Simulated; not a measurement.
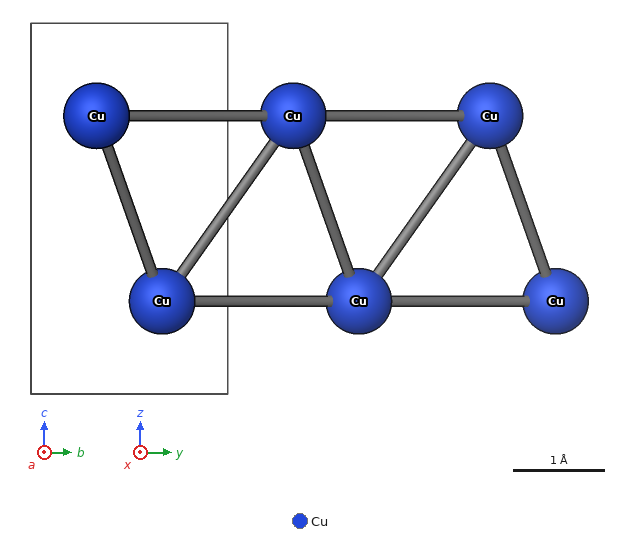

A scan of a crystal of Cu (P6_3/mmc): the cell is strained in shear in the yz plane, with the atoms kept at their fractional coordinates. x, y and z are the Cartesian axes of the input. The picture shows the reference cell. The picture is a ball-and-stick view of the cell of the calculation, repeated 4 × 3 × 1 with one cell outlined, seen along the a axis.

The calculation used an electronic-structure code, DFT PBEsol, scalar-relativistic, plane waves, PAW. Set-up: plane-wave cutoff 420 eV; k-point mesh 30 × 30 × 14; occupations gaussian; smearing width 0.15 eV; no spin polarisation. Energies (free energies at the smearing named) are counted from the relaxed crystal.

```
CELL_PARAMETERS angstrom
2.52059 0.00000 0.00000
-1.26030 2.18290 0.00000
0.00000 0.00000 4.11652
ATOMIC_POSITIONS crystal
Cu 0.33333 0.66667 0.25000
Cu 0.66667 0.33333 0.75000
```

**What energies does the calculation give (the strain: −0.0200, −0.0150, −0.0100, −0.0050, 0.0000, 0.0050, 0.0100, 0.0150, 0.0175, 0.0200)?**

```csv
engineering shear strain,energy change (meV/atom)
−0.0200,0.75
−0.0150,0.43
−0.0100,0.19
−0.0050,0.05
0.0000,0.00
0.0050,0.05
0.0100,0.19
0.0150,0.43
0.0175,0.58
0.0200,0.75
```

Points that are alike by symmetry were computed once.

The lowest computed point lies at the strain 0.00 (0.00 meV/atom). The curvature at zero strain, (1/V) d²E/dε², is about 54 GPa; it is C₄₄ with clamped ions. The distortion takes the space group from P6_3/mmc to C2/m. At the strain −0.02 the cell of the drawing goes α 90.0° → 91.0°.

As a plot (hollow markers are points alike by symmetry):

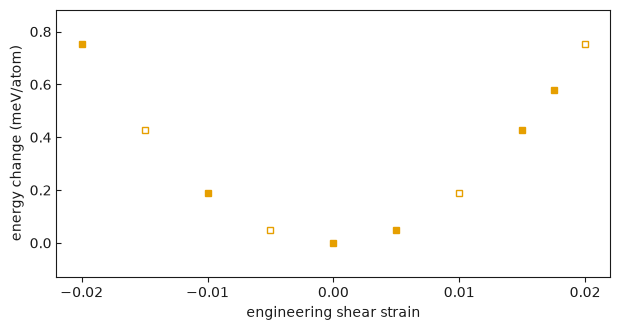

Timing: 6 of the runs behind this (PBEsol single point; inputs of 2 atoms) took 17 to 78 s of wall time each (median 78 s), on one thread of Arm Neoverse V1. Launch command: `dft run input.yaml --threads 1 --pin off --max-ram 2560MiB --backend cpu --events-out ev --progress --plain --runs-dir out`. The hosts were shared, so the times are rough. The program was a development build.
